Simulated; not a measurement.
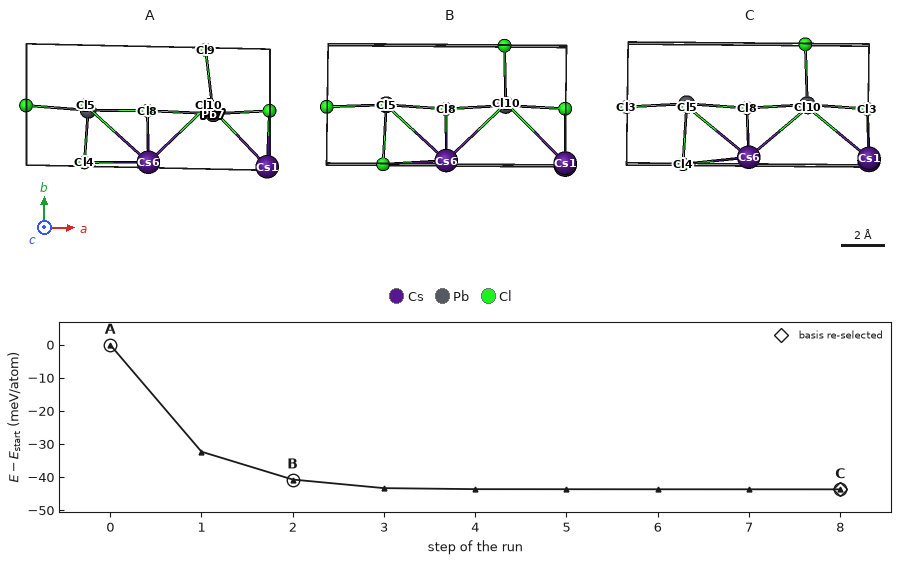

Frames of a relaxation of solid CsPbCl$_{3}$ (built on the database structure type), marked on the history of the run. The picture is a ball-and-stick view of the cell of the calculation, seen along the c axis.

Case: shaken.

The calculation used DFT, PBEsol, plane waves, PAW. (plane-wave cutoff 420 eV; k-point mesh 2 × 4 × 4; occupations fermi dirac; smearing width 0.05 eV; no spin polarisation; cell and atoms relaxed; force threshold 0.01 eV/Å; at most 120 steps)

Q: What happens along the run?

A: A Pb atom moves most relative to the cell: 0.36 Å roughly along [−1 2 −1]. Largest moves by element: Pb 0.36 Å, Cl 0.33 Å, Cs 0.25 Å. The drawn cell changes as follows: a 11.381 → 11.260 Å (−1.1 %), b 5.668 → 5.651 Å (−0.3 %), c 5.513 → 5.625 Å (+2.0 %), α 92.0° → 90.0°, γ 91.3° → 89.7°; the volume changes by +0.7 %. Among the contacts that change: Cl–Cs 3.897 → 4.397 Å, Cl–Pb 3.239 → 2.827 Å, Cl–Pb 2.442 → 2.831 Å, Cl–Cs 3.908 → 3.610 Å. Bond angles that change, for instance: Cl–Pb–Cl 75.9° → 92.8°, Cs–Cl–Pb 103.3° → 86.6°, Cs–Cl–Pb 78.5° → 92.1°. The space group stays P1 (No. 1). Over 7 accepted moves (8 points after the start) the energy falls by 43.7 meV per atom. The largest force component goes from 1.8 to 0.0072 eV/Å. The pressure goes from 1.02 to 0.00 GPa. The SCF was repeated once at an unchanged geometry on a basis and grid sized afresh for the cell, which shifted the energy by less than 0.05 meV per atom at most. Energy changes below include the shifts from bases selected anew. From step 0 to 2: a Pb atom moves most (0.34 Å), volume −2.2 %, energy −40.7 meV per atom. From step 2 to 8: Cs and Cl atoms move most (0.23 Å), volume +3.0 %, energy −3.0 meV per atom.

```
step  E − E(0), meV/atom  largest force component, eV/Å  pressure, GPa  volume, Å³/atom                      note
   0                0.00                         1.7767           1.02           35.534                          
   1              -32.28                         0.3906           0.02           35.978                          
   2              -40.69                         0.0218           0.65           34.752                          
   3              -43.29                         0.0224          -0.10           35.829                          
   4              -43.60                         0.0080           0.01           35.766                          
   5              -43.61                         0.0055          -0.01           35.828                          
   6              -43.63                         0.0027           0.00           35.799                          
   7              -43.64                         0.0072           0.00           35.790                          
   8              -43.65                         0.0072           0.00           35.790  same geometry, new basis
```

The PBEsol relaxation behind this (10 atoms in its input) needed 2.8 min (wall time) on 2 threads of Arm Neoverse V1, with a peak memory of 0.72 GiB. Launch command: `dft run input.yaml --threads 2 --pin off --max-ram 2211MiB --backend cpu --events-out ev --progress --plain --runs-dir out`. The host was shared, and the program was a development build.
